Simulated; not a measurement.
Consider P.

Input file:

```
crystal:
  lattice:
    - [4.516498803, -3.9859026526, -0.0096600381]
    - [4.516498803, 3.9859026526, -0.0096600381]
    - [-0.0334229708, 0.0, 5.2942619569]
  atoms:
    - { symbol: P, position: [0.8073695446, 0.8951790148, 0.2375644293] }
    - { symbol: P, position: [0.1926304554, 0.1048209852, 0.7624355707] }
    - { symbol: P, position: [0.7111087204, 0.7272480714, 0.5855434286] }
    - { symbol: P, position: [0.2888912796, 0.2727519286, 0.4144565714] }
    - { symbol: P, position: [0.4780956612, 0.7591350791, 0.2586174737] }
    - { symbol: P, position: [0.2023566817, 0.47490397, 0.7598639707] }
    - { symbol: P, position: [0.5219043388, 0.2408649209, 0.7413825263] }
    - { symbol: P, position: [0.7976433183, 0.52509603, 0.2401360293] }
basis:
  ecutwfc: 420
kpoints:
  mp_grid: { grid: [6, 6, 6] }
hamiltonian:
  xc: pbesol
scf:
  occupations: { method: gaussian, width: 0.05 }
output:
  forces: true
  stress: true
  eigenvalues: true
  write_density: true
  write_potential: true
  elf: true
  volumetric_format: npy
```

Command:

```sh
dft run input.yaml --threads 2 --pin off --max-ram 5120MiB --backend cpu --events-out ev --progress --plain --runs-dir out
```

Below, planes, directions and counts refer to the conventional cell (a = 5.29 Å, b = 6.02 Å, c = 6.02 Å, α = 82.86°, β = 89.64°, γ = 89.64°).

Space group P-1; a cell that goes back to a database of computed crystals (as listed there, or changed since), not necessarily the ambient phase; not relaxed (largest force 0.7 eV/Å).

These are results of an electronic-structure code, DFT PBEsol, scalar-relativistic, plane waves, PAW, not measurements.

Predict the valence pseudo-density and electron localisation function between the atoms.

P–P (2.24 Å): ρ is about 0.68 e/Å³ halfway; the ELF peaks at about 0.75 between the atoms.

Metal or insulator at this level of theory?

It is gapped, with a Kohn–Sham gap of 1.8 eV at the computed k-points, an upper bound to the gap of this method.

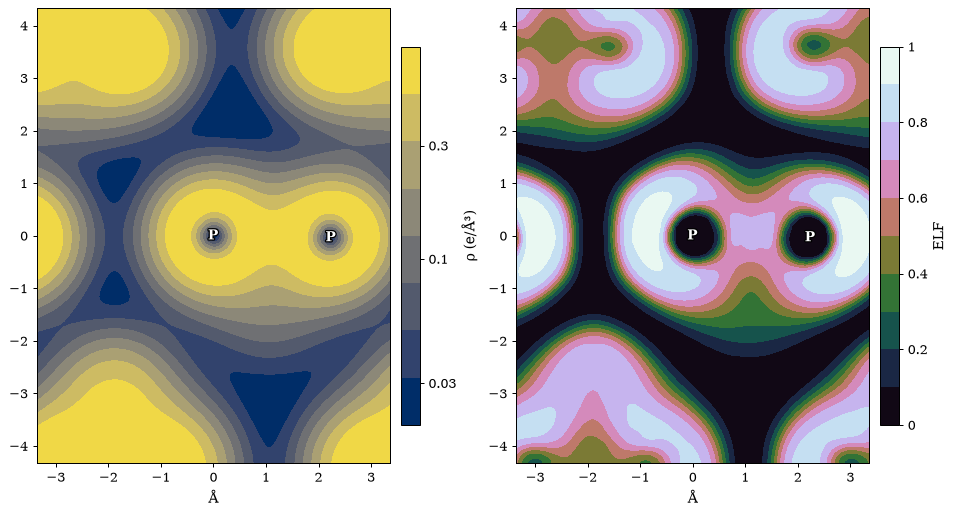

Computed valence pseudo-density and electron localisation function on the (110) plane of the conventional cell, in this order. Atoms just off the plane (P, 0.5 Å away) can leave unmarked features too.

In a PAW calculation such maps are meaningful between the atoms, not at the nuclei.

Run time: the PBEsol single point behind this (8 atoms in its input) needed 26 s on 2 threads of Arm Neoverse V1, with a peak memory of 0.7 GiB. The host was shared, and the program was a development build.
